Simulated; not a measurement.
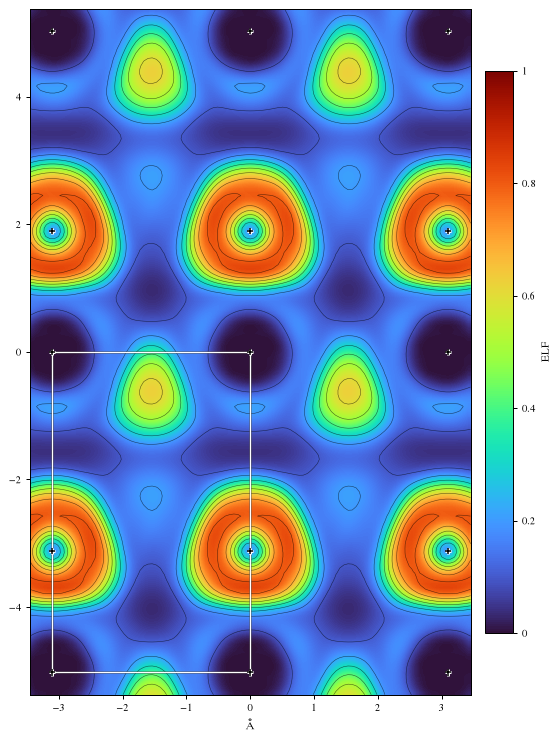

The electron localisation function on a plane through atoms (crosses mark nuclei in the plane).

All numbers below come from an electronic-structure code, DFT, LDA, PAW with the program's default frozen-core files, scalar-relativistic; relaxation of cell and atoms.

Candidates:
A. CdTe, a = 4.52 Å, b = 4.52 Å, c = 7.43 Å, α = 90.00°, β = 90.00°, γ = 120.00°. Space group P6₃mc; a structure from a database of computed crystals, not necessarily the ambient phase.
B. ZnO, a = 3.10 Å, b = 3.10 Å, c = 5.02 Å, α = 90.00°, β = 90.00°, γ = 120.00°. Space group P6₃mc; computed pressure about 15 GPa in this cell.
C. BN, a = 2.47 Å, b = 2.47 Å, c = 5.60 Å, α = 90.00°, β = 90.00°, γ = 120.00°. Space group P6₃/mmc; computed pressure about 10 GPa in this cell.

Which system is this?

Candidate B: ZnO on the (010) plane of the conventional cell, which holds Zn and O. Zn–O (1.90 Å): the ELF peaks at about 0.85 in the valence shell of O, 0.6 Å from its nucleus, and is about 0.30 at the midpoint: no localised pair shows between them.

Run times: 3 timed runs behind this (LDA relaxation; inputs of 4 atoms) took 9.6 to 43 s of wall time each, on one thread of Arm Neoverse V2 or Intel Xeon Platinum 8488C (Sapphire Rapids). The hosts were shared with other jobs. The program was a development build.
